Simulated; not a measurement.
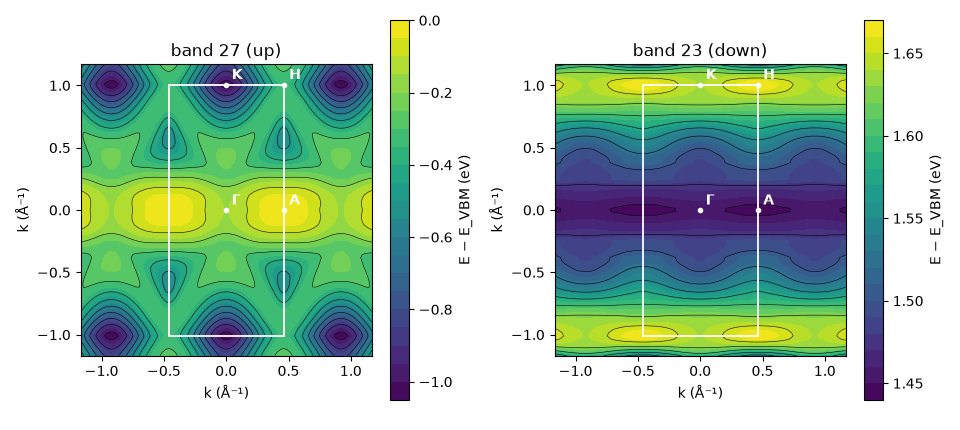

Two bands of MnI$_{2}$ (space group P-3m1, No. 164) over the plane through Γ, A and K: the highest mostly filled and the lowest mostly empty one.

Level of theory: DFT PBE, scalar-relativistic, plane waves, PAW; levels and slopes on a dense k mesh at the converged density. Collinear spin polarisation. Mesh 24×24×14, interpolated with the band slopes. Unrelaxed database geometry (largest force 0.4 eV/Å).

> Give both levels and their distance at the named points.

```
point  lower band (eV)  upper band (eV)  distance (eV)
    Γ            −0.15             1.45           1.60
    A             0.00             1.45           1.45
    K            −1.03             1.64           2.67
    H            −0.34             1.67           2.01
```

> Where are the band edges of the whole zone?

The valence band has one maximum at A (spin up), two bands meeting there; the conduction band has three equivalent minima at M (spin down), nearly flat in one direction, with masses 0.48 and 3.64 mₑ across. The gap is indirect, 1.16 eV at this level of theory, which underestimates gaps and can reorder valleys that lie close.

The run ends with a net moment of 5.0 μB a cell, the order reached from its starting moments, not necessarily the lowest. Spin-orbit coupling, left out here, can change the gap, its kind, the place of the band edges and the masses, since the compound holds I.

Cost: the run behind this (3 atoms in its input) needed 4.2 min (wall time) on one thread of Arm Neoverse V1, with a peak memory of 2.1 GiB. The command was `dft run input.yaml --threads 1 --pin off --max-ram 3072MiB --backend cpu --events-out ev --progress --plain --runs-dir out`. The host was shared, so the time is rough. The program was a development build.
